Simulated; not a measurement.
# WN2: response to strain

WN2 is deformed so: equal xx and yy strain of +1 %. What stress and forces result, by LAPW and PAW?

Method: DFT LDA, scalar-relativistic.

4 further runs of the same task are left out: 4 that didn't finish. Runs told in other sessions of the task aren't counted.

## (1) Starting point

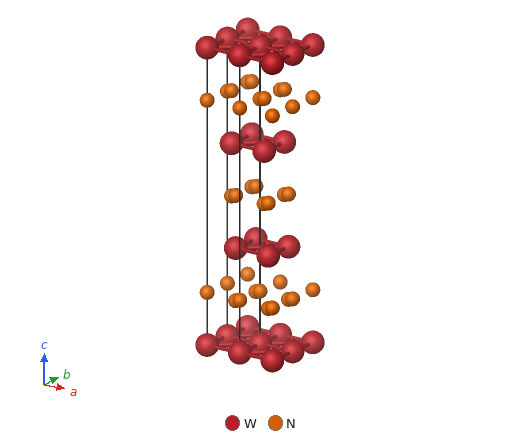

The starting structure, seen slightly off an axis (tungsten red, nitrogen orange). 2×2×1 cells are drawn. Atoms on the faces are drawn again on the opposite ones. The cell drawn here is the conventional one.

Structure file:

```cif
data_structure
_symmetry_space_group_name_H-M 'R-3m:H'
_symmetry_Int_Tables_number 166
_cell_length_a 2.8900
_cell_length_b 2.8900
_cell_length_c 16.4000
_cell_angle_alpha 90.000
_cell_angle_beta 90.000
_cell_angle_gamma 120.000
_cell_volume 118.62
loop_
_atom_site_label
_atom_site_type_symbol
_atom_site_symmetry_multiplicity
_atom_site_Wyckoff_symbol
_atom_site_fract_x
_atom_site_fract_y
_atom_site_fract_z
_atom_site_occupancy
W1 W 3 a 0.00000 0.00000 0.00000 1
N1 N 6 c 0.33333 0.66667 0.84367 1
```

The file gives the conventional cell by its symmetry; the runs use the cell typed in the input.

Atoms are numbered in the order of the input: W1, N2, N3.

## (2) After the deformation

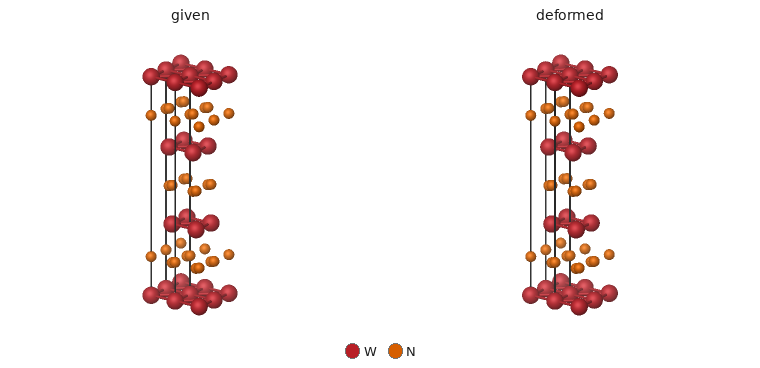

Given and deformed, at one scale.

Space group R-3m before, R-3m after.

## (3) Full-potential LAPW

Input file input.yaml:

```yaml
crystal:
  lattice:
    - [1.4594492528, 0.842613419, 5.46667]
    - [-1.4594492528, 0.842613419, 5.46667]
    - [0.0, -1.6852268379, 5.46667]
  atoms:
    - { symbol: W, position: [0.0, 0.0, 0.0] }
    - { symbol: "N", position: [0.177, 0.177, 0.177] }
    - { symbol: "N", position: [0.823, 0.823, 0.823] }
kpoints:
  mp_grid: { grid: [16, 16, 16] }
  band_path:
    path:
      - [0.0, 0.0, 0.0]
      - [0.5, 0.5, 0.5]
      - [0.8174946248, 0.1825053752, 0.5]
      - [0.5, -0.1825053752, 0.1825053752]
      - [0.5, 0.0, 0.0]
      - [0.0, 0.0, 0.0]
      - [0.3412526876, -0.3412526876, 0.0]
      - [0.6587473124, 0.0, 0.3412526876]
      - [0.5, 0.0, 0.5]
    npoints: 5
scf:
  occupations: { method: fermi_dirac, width: 0.08 }
hamiltonian:
  xc: lda
  pseudopotentials: { kind: all_electron, lapw: { basis_error: 0.0005 } }
output:
  forces: true
  stress: true
  eigenvalues: true
```

Run with:

```
$ dft run input.yaml --threads 1 --pin off --max-ram 4096MiB --backend cpu --events-out ev --progress --plain --runs-dir out
```

The program printed (excerpt; [...] marks lines left out):

```text
LAPW: plane waves up to 10.926 Å⁻¹, error target 5.0e-4 eV per atom; small_component_spin mean_spin; N in spheres of 0.859 Å, 7 of its electrons in bands, Dirac shells []; W in spheres of 1.182 Å, 46 of its electrons in bands, Dirac shells []
[...]
Pseudopotentials: kind: all_electron
Pseudopotential: W, LAPW, valence charge 46, Koelling and Harmon's equation, gaussian nucleus
Pseudopotential: N, LAPW, valence charge 7, Koelling and Harmon's equation, gaussian nucleus
Functional definition: SPW92
[...]
Crystal: 3 atoms, lattice volume = 40.336 Å³
Basis set: ecut = 454.8026598001606 eV, 859 PW (Γ), FFT grids on a1−a3, a2−a3, a3, exchange–correlation at level 2
Bands: 36, of which v1, the nominal top of the filled ones, is band 30 counted from 1 (29 counted from 0)
Symmetry: 12 space group operations
Space group: R-3m (ITA 166), of the structure as read, at distance tolerance 3.4e-5 Å
k-points: 417 of 4096
[...]
SCF iter   1: F=—  HF=-441899.417380 eV  |F-HF|=—  |Δ(HF+E_count)|=         —  Δρ=6.12e-2  dr2=1.70e0  ethr=2.83e-3  ⟨swp⟩=2.0  Hψ=93417  notcnv=0
[...]
the basis was enlarged: its passes take 292.3 KiB over the memory plan, 1 of 1 planned eigensolver slots
[...]
SCF iter   8: F=-441898.788062 eV  HF=-441898.788062 eV  |F-HF|=4.07e-9  |Δ(HF+E_count)|=   2.15e-9  Δρ=7.42e-6  dr2=2.00e-8  ethr=2.49e-10  ⟨swp⟩=2.6  Hψ=44284  notcnv=0
[...]
NSCF: frozen V_eff on 41 k-points
SCF converged after 8 iterations
Free energy (F): -441898.788062 eV
[...]
E sigma→0 (E₀):  -441898.762727 eV
Entropy (-TS):   -0.050669 eV (-16.890 meV/atom)
Fermi energy:    13.743984 eV
[...]
--- Forces (eV/Å), atoms counted from 1 ---
  atom   1  W     -0.00000000     0.00000000     0.00000000
  atom   2  N      0.00000000     0.00000000     0.09099544
  atom   3  N      0.00000000    -0.00000000    -0.09099544
[...]
--- Stress (GPa, compression-positive) ---
      -32.867323      -0.000000      -0.000000
        0.000000     -32.867323       0.000000
        0.000000       0.000000     -24.779569
  P = ⅓ Tr σ = -30.1714 GPa (-301.714 kbar)
--- Band table (eV; the first three rows and the last of 417) ---
[...]
```

Wall time 2.3 min (1 thread of Intel Xeon 6975P-C (Granite Rapids), shared host); peak memory 2.2 GiB.

Result: pressure -30.17 GPa; no gap; largest force 0.091 eV/Å.

## (4) PAW on the default files

Input file input.yaml:

```yaml
crystal:
  lattice:
    - [1.4594492528, 0.842613419, 5.46667]
    - [-1.4594492528, 0.842613419, 5.46667]
    - [0.0, -1.6852268379, 5.46667]
  atoms:
    - { symbol: W, position: [0.0, 0.0, 0.0] }
    - { symbol: "N", position: [0.177, 0.177, 0.177] }
    - { symbol: "N", position: [0.823, 0.823, 0.823] }
kpoints:
  mp_grid: { grid: [16, 16, 16] }
scf:
  occupations: { method: fermi_dirac, width: 0.08 }
hamiltonian:
  xc: lda
  pseudopotentials: { kind: paw }
output:
  forces: true
  stress: true
  eigenvalues: true
  efg: { contact_densities: true }
```

Run with:

```
$ dft run input.yaml --threads 1 --pin off --max-ram 4096MiB --backend cpu --events-out ev --progress --plain --runs-dir out
```

The program printed (excerpt; [...] marks lines left out):

```text
[...]
W: output.efg is read without spin–orbit coupling, which moves field gradients at and beside such atoms by some per cent and up to a factor of two; PAW files take it under magnetization.noncollinear and magnetization.spin_orbit
[...]
Pseudopotentials: kind: paw
Pseudopotential: W, paw, valence charge 14, recommended cutoff 420 eV (normal)
Pseudopotential: N, paw, valence charge 5, recommended cutoff 420 eV (normal)
[... 1 set-up line as earlier in the session ...]
[...]
Crystal: 3 atoms, lattice volume = 40.336 Å³
Basis set: ecut = 420 eV, 793 PW (Γ), FFT grids on a1−a3, a2−a3, a3
Bands: 16, of which v1, the nominal top of the filled ones, is band 12 counted from 1 (11 counted from 0)
[... 2 set-up lines as earlier in the session ...]
k-points: 417 of 4096
[...]
--- Stress (GPa, compression-positive) ---
      -32.895007       0.000000      -0.000000
        0.000000     -32.895007       0.000000
        0.000000       0.000000     -24.803602
  P = ⅓ Tr σ = -30.1979 GPa (-301.979 kbar)
--- PAW observables at the nuclei: V_zz in 10²¹ V/m², potentials from the cell's mean, atoms counted from 1 ---
  atom   1  W  V_zz =   +56.468899   η = 0.0000   by run symmetry: allowed
            electrostatic potential = -14805.736573 V   contact ρ = 8788715.359758 e/Å³
  atom   2  N  V_zz =    -6.764424   η = 0.0000   by run symmetry: allowed
            electrostatic potential = -517.146043 V   contact ρ = 1403.880086 e/Å³
  atom   3  N  V_zz =    -6.764424   η = 0.0000   by run symmetry: allowed
            electrostatic potential = -517.146043 V   contact ρ = 1403.880086 e/Å³
--- Band table (eV; the first three rows and the last of 417) ---
  k-point 0: bands = ["-63.3056", "-27.7402", "-26.9352", "-26.9352", "-8.5889", "3.1760", "4.9559", "5.9698", "5.9698", "6.7444", "10.1787", "10.8701", "10.8701", "12.9772", "13.2485", "13.2485"]
[...]
```

It took 7.7 s on 1 thread of Intel Xeon 6975P-C (Granite Rapids), shared host; peak memory 0.54 GiB.

Result: pressure -30.20 GPa; no gap; largest force 0.090 eV/Å; Vzz W1 56.5 (η = 0.00), N2 -6.76 (η = 0.00) (10²¹ V/m²).

## (5) Stress and forces compared

Stress (GPa, compression positive):

```
method      xx      yy      zz    yz    xz    xy
  LAPW  -32.87  -32.87  -24.78  0.00  0.00  0.00
   PAW  -32.90  -32.90  -24.80  0.00  0.00  0.00
```

Forces (eV/Å):

```
atom  LAPW x  LAPW y  LAPW z  PAW x  PAW y   PAW z
  W1   0.000   0.000   0.000  0.000  0.000   0.000
  N2   0.000   0.000   0.091  0.000  0.000   0.090
  N3   0.000   0.000  -0.091  0.000  0.000  -0.090
```

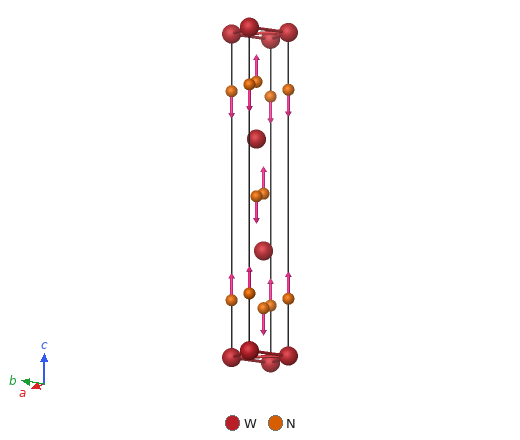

Forces of the LAPW run as arrows; the longest is 0.091 eV/Å.

```
method  pressure (GPa)  largest force (eV/Å)  Vzz W1 (10²¹ V/m²)  Vzz N2 (10²¹ V/m²)  SCF cycles, by the record's count
  LAPW          -30.17                 0.091                   –                   –                                  8
   PAW          -30.20                 0.090               56.47               -6.76                                  6
```

## (6) What came out

```
                                 quantity                        value
                                 pressure  LAPW -30.17, PAW -30.20 GPa
largest shear or deviatoric stress (LAPW)                     5.39 GPa
```

The largest part of the stress beyond the pressure is 5.39 GPa in size, in the zz component; the atoms are carried along and not relaxed. No run of the undeformed cell stands beside it, so pressure and stress hold what the given cell had before the change, as far as its symmetry allows. PAW: stress within 0.03 GPa of LAPW, forces within 1 meV/Å. Spin-orbit coupling is left out, though the cell holds W; in elements this heavy it can shift bands and gaps by tenths of an eV.
